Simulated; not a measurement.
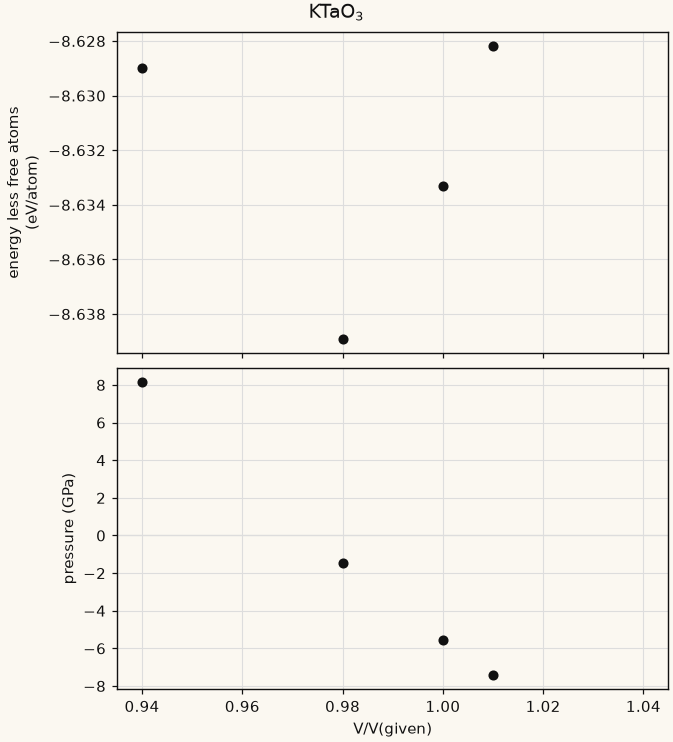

Plotted: energy less free atoms and pressure against V/V(given) for KTaO₃, space group Pm-3m (No. 221).

Structure:
```cif
data_structure
_symmetry_space_group_name_H-M 'P 1'
_symmetry_Int_Tables_number 1
_cell_length_a 3.9883
_cell_length_b 3.9883
_cell_length_c 3.9883
_cell_angle_alpha 90.000
_cell_angle_beta 90.000
_cell_angle_gamma 90.000
_cell_volume 63.44
loop_
_atom_site_label
_atom_site_type_symbol
_atom_site_fract_x
_atom_site_fract_y
_atom_site_fract_z
_atom_site_occupancy
K1 K 0.50000 0.50000 0.50000 1
Ta1 Ta 0.00000 0.00000 0.00000 1
O1 O 0.50000 0.00000 0.00000 1
O2 O 0.00000 0.50000 0.00000 1
O3 O 0.00000 0.00000 0.50000 1
```

Calculation: periodic Kohn-Sham DFT of a crystal at fixed atoms, scaled to the stated factor times the given cell; pressure positive in compression, energy less spherical unpolarised free atoms. Level: LDA.

- method: all-electron LAPW
- relativity: scalar
- k mesh: 5×5×5
- occupations: Fermi–Dirac
- smearing width: 0.01 eV
- basis error target: 0.5 (meV/atom)
- nucleus: Gaussian

V(given) is 12.69 Å³/atom.

The point at V/V(given) 1.04 is left out of the plot. What does the calculation give there?

```
V/V(given)  energy less free atoms (eV/atom)  pressure (GPa)
      1.04                           -8.6045           -12.4
```

Limits of the calculation: no spin-orbit coupling on heavy atoms.

Cost: 5 timed runs behind this (inputs of 5 atoms) took 19 to 49 s of wall time each (median 22 s), on 2 threads of Intel Xeon Platinum 8488C (Sapphire Rapids). Launch command: `dft run input.yaml --threads 2 --pin off --max-ram 8192MiB --backend cpu --events-out ev --progress --plain --runs-dir out`. The hosts were shared with other jobs. The program was a development build.
